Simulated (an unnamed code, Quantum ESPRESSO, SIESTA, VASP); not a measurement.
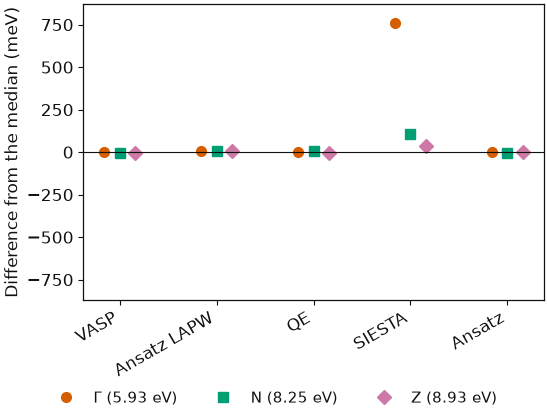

Lowest conduction level at each named k point, counted from the valence-band top at Γ, for SiO2, space group I-42d (No. 122), 6 atoms in the primitive cell; a = 4.955 Å, c = 7.311 Å (tetragonal axes). Five runs by four programs used PBE (no spin polarisation, no spin-orbit coupling) on the same cell and 8×8×8 k mesh. The plot shows each result less the median of the plane-wave and all-electron runs, which the legend gives. In reduced coordinates of the cell that was run, N is (0, 0.5, 0) and Z is (0.5, 0.5, −0.5). The cell is at 4 GPa in the unnamed code.

What spread should one expect between these programs?

Answer. The plane-wave and all-electron programs (unnamed code, VASP, unnamed-code LAPW and Quantum ESPRESSO) agree within 12 meV at these points. SIESTA departs by up to +757 meV (at Γ).

```
         program          kind  valence electrons  Γ (eV)  N (eV)  Z (eV)
            VASP   plane waves                 32   5.924   8.243   8.925
    unnamed LAPW  all-electron                  –   5.931   8.255   8.934
Quantum ESPRESSO   plane waves                 32   5.927   8.253   8.927
          SIESTA   local basis                 32   6.683   8.358   8.965
         unnamed   plane waves                 32   5.925   8.244   8.932
```

Settings. VASP PAW PBE potentials, release 64 (Si, O), 520 eV cutoff, Fermi-Dirac smearing of 0.05 eV (VASP). all-electron LAPW, Fermi-Dirac smearing of 0.05 eV (unnamed code). SSSP 1.3 efficiency PBE, 748 eV cutoff, Fermi-Dirac smearing of 0.05 eV (Quantum ESPRESSO). PseudoDojo 0.4 standard (PBE files), DZP (energy shift 0.003 Ry) basis, Fermi-Dirac smearing of 0.05 eV (SIESTA). Unnamed-code PAW, 420 eV cutoff, Fermi-Dirac smearing of 0.05 eV (unnamed code).

LDA, GGA and most meta-GGA functionals understate gaps. The usual form of SiO2 is α-quartz. SIESTA: the basis of atomic orbitals isn't converged, which shifts gaps and empty levels.

Wall times with 6 atoms in the input: PBE single point in the unnamed code (2 runs), 7.7 to 60 s each on 2 to 4 threads. Each time covers all that its run computed. The hosts were shared, and the unnamed code was a development build. Quantum ESPRESSO was version 7.5.
